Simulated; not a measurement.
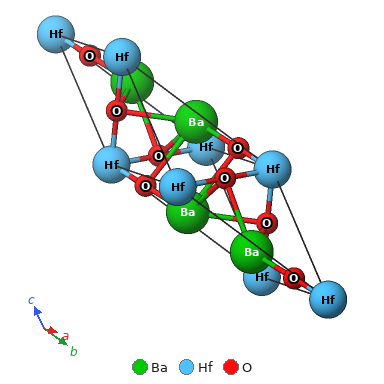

System: Ba₂HfO₄, space group I4/mmm (No. 139). The picture shows the cell.

Input file:
```
crystal:
  lattice:
    - [-2.0734018571, 2.0734018571, 6.6671181125]
    - [2.0734018571, -2.0734018571, 6.6671181125]
    - [2.0734018571, 2.0734018571, -6.6671181125]
  atoms:
    - { symbol: Ba, position: [0.3526362789, 0.3526362789, 0.0] }
    - { symbol: Ba, position: [0.6473637211, 0.6473637211, 0.0] }
    - { symbol: Hf, position: [0.0, 0.0, 0.0] }
    - { symbol: O, position: [0.5, 0.0, 0.5] }
    - { symbol: O, position: [0.0, 0.5, 0.5] }
    - { symbol: O, position: [0.1573807755, 0.1573807755, 0.0] }
    - { symbol: O, position: [0.8426192245, 0.8426192245, 0.0] }
kpoints:
  mp_grid: { grid: [6, 6, 6] }
hamiltonian:
  xc: pbesol
scf:
  occupations: { method: fixed }
phonons:
  method: dfpt
  dielectric: true
  qpoints: [[0, 0, 0]]
  rigid_motions: translations
```

Command:
```bash
dft run input.yaml --threads 4 --pin off --max-ram 6451MiB --backend cpu --events-out ev --progress --plain --runs-dir out
```

How it was computed, with an electronic-structure code: Born effective charges by linear response at the zone centre, in units of the proton charge, Cartesian axes of the given cell; DFT, PBEsol, plane waves, PAW. Level: PBEsol, no spin polarisation.

- periodic directions: 3
- potentials: PAW
- wave cutoff: 420 eV
- k mesh: 6×6×6

What does the calculation give for the mean Born effective charge of each atom? The cases: Ba 1; Ba 2; Hf; O 1; O 2; O 3; O 4.

The largest in size is that of Hf, 5.48 e, and the charges add up to 0.00 e. O 1 and O 2 are equally anisotropic; for O 1: its diagonal components run from −4.48 to −1.82 e.

```csv
atom,mean Born effective charge (e),Born charge xx (e),Born charge zz (e)
Ba 1,2.71,2.562,3.015
Ba 2,2.71,2.562,3.015
Hf,5.48,5.694,5.055
O 1,-2.79,-2.062,-1.819
O 2,-2.79,-4.484,-1.819
O 3,-2.67,-2.136,-3.724
O 4,-2.67,-2.136,-3.724
```

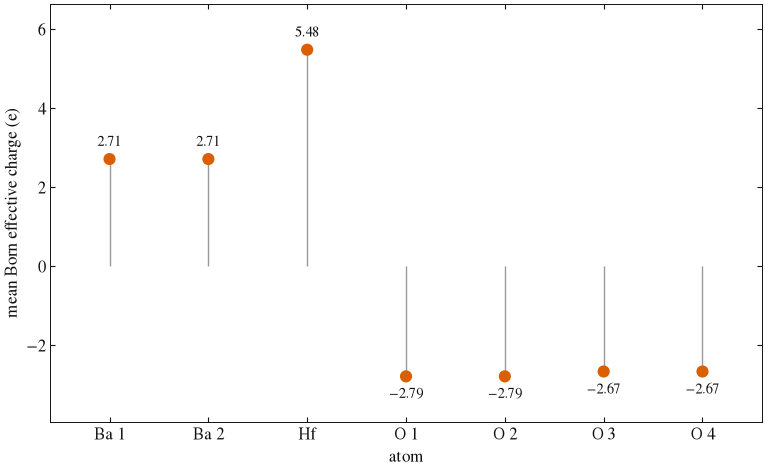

Timing: the PBEsol phonon run behind this took 7.7 min on 4 threads of Arm Neoverse V2, with a peak memory of 2.7 GiB. The host was shared with other jobs. The program was a development build.
